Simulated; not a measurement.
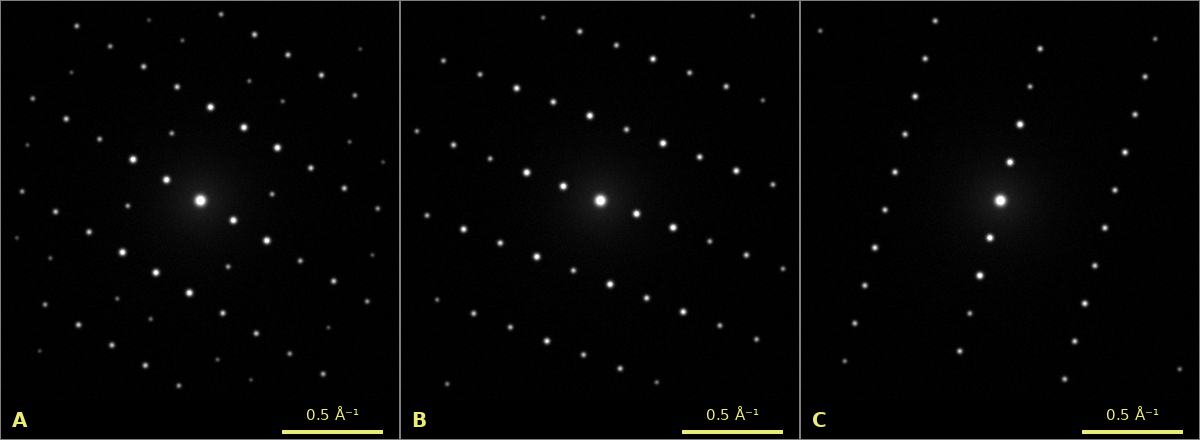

Kinematic zone-axis patterns, calculated for 300 keV electrons with B = 0.5 Å².

All three come from Na₂Au, space group I4/mcm (No. 140), a = 7.23 Å, c = 5.31 Å. Structure: coordinates from a relaxation with DFT, PAW plane waves, lda, spin-orbit.

```cif
data_structure
_symmetry_space_group_name_H-M 'I4/mcm'
_symmetry_Int_Tables_number 140
_cell_length_a 7.2321
_cell_length_b 7.2321
_cell_length_c 5.3105
_cell_angle_alpha 90.000
_cell_angle_beta 90.000
_cell_angle_gamma 90.000
_cell_volume 277.76
loop_
_atom_site_label
_atom_site_type_symbol
_atom_site_symmetry_multiplicity
_atom_site_Wyckoff_symbol
_atom_site_fract_x
_atom_site_fract_y
_atom_site_fract_z
_atom_site_occupancy
Au1 Au 4 a 0.00000 0.00000 0.25000 1
Na1 Na 8 h 0.67041 0.17041 0.50000 1
```

Q: Assign the zone axes [110], [111], [112] to A, B and C.

A: A is [111]: centred rectangular net of -1 1 0 at d = 5.11 Å and 0 1 -1 (itself extinct) at d = 4.28 Å, at 65.3°. B is [110]: rectangular net of 1 -1 0 at d = 5.11 Å and 0 0 2 at d = 2.66 Å, at 90.0°. C is [112]: rectangular net of 1 -1 0 at d = 5.11 Å and 2 2 -2 at d = 1.84 Å, at 90.0°.

Cost: the run behind this (6 atoms in its input) took 14 min of wall time on 2 threads of Arm Neoverse V2. The command was `dft run input.yaml --threads 2 --pin off --max-ram 3584MiB --backend cpu --events-out ev --progress --plain --runs-dir out`. The host was shared, so the time is rough. The program was a development build.
